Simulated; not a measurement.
# CdS: equilibrium volume by level of theory

**What was measured.** The equilibrium volume of CdS (Hawleyite) (F-43m) is reported as 24.71 Å³/atom at 300 K (a printed reference work). The runs below try to reproduce it.

Symmetry: F-43m, No. 216, cubic system. Conventional cell: a = 5.833 Å, b = 5.833 Å, c = 5.833 Å, α = 90.00°, β = 90.00°, γ = 90.00°. Around Cd (site symmetry -43m) lie 4 S at 2.53 Å. S (site symmetry -43m) has 4 Cd at 2.53 Å as nearest neighbours.

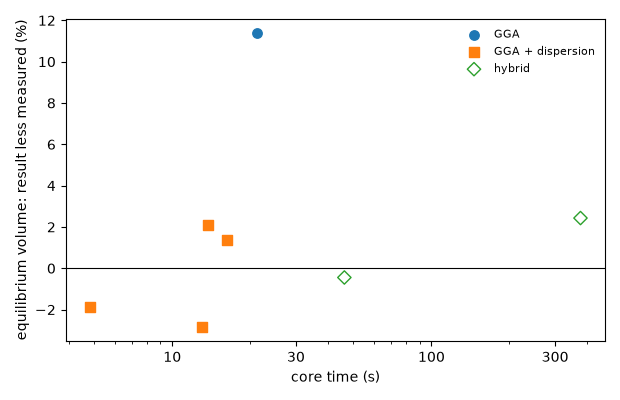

Miss against cost for the timed runs; open symbols mark coarse meshes.

| rung | level | program and potentials | cutoff (eV) | k mesh | smearing | task | core time | chip | equilibrium volume (Å³/atom) | miss | notes |
| --- | --- | --- | --- | --- | --- | --- | --- | --- | --- | --- | --- |
| GGA + dispersion | PBEsol+D4 | unnamed code, built-in PAW | 420 | 8 × 8 × 8 | fermi-dirac 0.05 | relaxation of cell and atoms | 4.8 s | AMD EPYC 7B13 Zen 3 | 24.25 | -1.9 % | potentials made for PBE, which the program adapts in part |
| GGA + dispersion | PBEsol+D3(BJ) | unnamed code, built-in PAW | 420 | 8 × 8 × 8 | fermi-dirac 0.05 | relaxation of cell and atoms | 13 s | Intel Xeon Skylake/Cascade Lake | 24.01 | -2.8 % | potentials made for PBE, which the program adapts in part |
| GGA + dispersion | BLYP+D3(BJ) | unnamed code, built-in PAW | 420 | 8 × 8 × 8 | fermi-dirac 0.05 | relaxation of cell and atoms | 14 s | Intel Xeon Skylake/Cascade Lake | 25.22 | +2.1 % | potentials made for PBE, which the program adapts in part |
| GGA + dispersion | RPBE+D4 | unnamed code, built-in PAW | 420 | 8 × 8 × 8 | fermi-dirac 0.05 | relaxation of cell and atoms | 16 s | Intel Xeon Skylake/Cascade Lake | 25.05 | +1.4 % | potentials made for PBE, which the program adapts in part |
| GGA | BLYP | unnamed code, built-in PAW | 420 | 8 × 8 × 8 | fermi-dirac 0.05 | relaxation of cell and atoms | 21 s | Intel Xeon Skylake/Cascade Lake | 27.52 | +11.4 % | potentials made for PBE, which the program adapts in part |
| hybrid | PBEsol0 | unnamed code, built-in PAW | 420 | 4 × 4 × 4 | fermi-dirac 0.05 | relaxation of cell and atoms | 46 s | Intel Xeon | 24.60 | -0.4 % | coarse mesh; potentials made for PBE, which the program adapts in part |
| hybrid | r2SCAN-EpsX | unnamed code, built-in PAW | 500 | 4 × 4 × 4 | fermi-dirac 0.05 | equation of state | 6.3 min | Arm Neoverse V1 | 25.31 | +2.4 % | coarse mesh; potentials made for PBE, which the program adapts in part; exact-exchange share 1/ε∞ |

Times are single runs on shared hosts and different chips, so they are rough; meshes, cutoffs and the tasks' sizes weigh on the time. All rows: no spin polarisation. Smearing widths are in eV. Meshes differ between rows, which moves values too. Meshes are those of the run's cell of 2 atoms unless a note names another. Relaxations stop with up to 0.15 GPa left, so their last digit isn't settled. Misses use the values as printed. Runs on faulty files, with rough fits or with known faults for this quantity aren't shown. No row holds spin-orbit coupling.

By rung: GGA + dispersion 24.01 to 25.22; GGA 27.52; hybrid on coarse meshes 24.60 to 25.31 (Å³/atom). Measured: 24.71 Å³/atom at 300 K (a printed reference work). Closest, coarse meshes and atomic bases left aside, is RPBE+D4 (+1.4 %). The runs are for a static lattice, while measurements hold temperature and zero-point motion.
